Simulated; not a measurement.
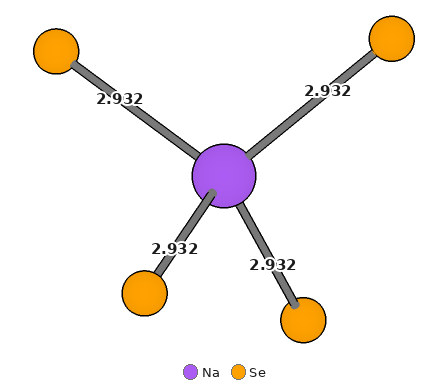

The surroundings of site Na1 (at 0.250, 0.750, 0.750) in Na$_{2}$Se (Fm-3m), with bond lengths in Å.

The cell is taken from the geometry relaxed with DFT PBEsol, scalar-relativistic, plane waves, PAW.

```xyz
12
Lattice="6.7716 0.0000 0.0000 0.0000 6.7716 0.0000 0.0000 0.0000 6.7716" Properties=species:S:1:pos:R:3 pbc="T T T"
Na    1.6929    5.0787    5.0787
Na    1.6929    1.6929    5.0787
Se    0.0000    0.0000    0.0000
Na    1.6929    1.6929    1.6929
Na    1.6929    5.0787    1.6929
Se    0.0000    3.3858    3.3858
Na    5.0787    5.0787    1.6929
Na    5.0787    1.6929    1.6929
Se    3.3858    0.0000    3.3858
Na    5.0787    1.6929    5.0787
Na    5.0787    5.0787    5.0787
Se    3.3858    3.3858    0.0000
```

Bond valence s = exp((R0 − d)/b), R0 fitted to published crystal structures with b = 0.37 Å; R0 in Å: Na+–Se 2.414.

Calculate the bond-valence sum of Na1 from the bonds drawn.

4 × 0.247 = 0.99 v.u., against a formal valence of 1: a close match.

And over the whole structure?

| site | x, y, z | formal valence | bond-valence sum | difference |
| --- | --- | --- | --- | --- |
| Na1 | 0.250, 0.750, 0.750 | +1 | 0.99 | -0.01 |
| Se1 | 0.000, 0.000, 0.000 | −2 | 1.97 | -0.03 |

These sums include all anions within 5 Å. The global instability index (root mean square of the differences over all atoms) is 0.02 v.u.: little strain.

Timing: the PBEsol cell relaxation behind this (3 atoms in its input) needed 4 s (wall time) on 4 threads of Arm Neoverse V1, with a peak memory of 0.4 GiB. Launch command: `dft run input.yaml --threads 4 --pin off --max-ram 11264MiB --backend cpu --events-out ev --progress --plain --runs-dir out`. The host was shared, so the time is rough. The program was a development build.
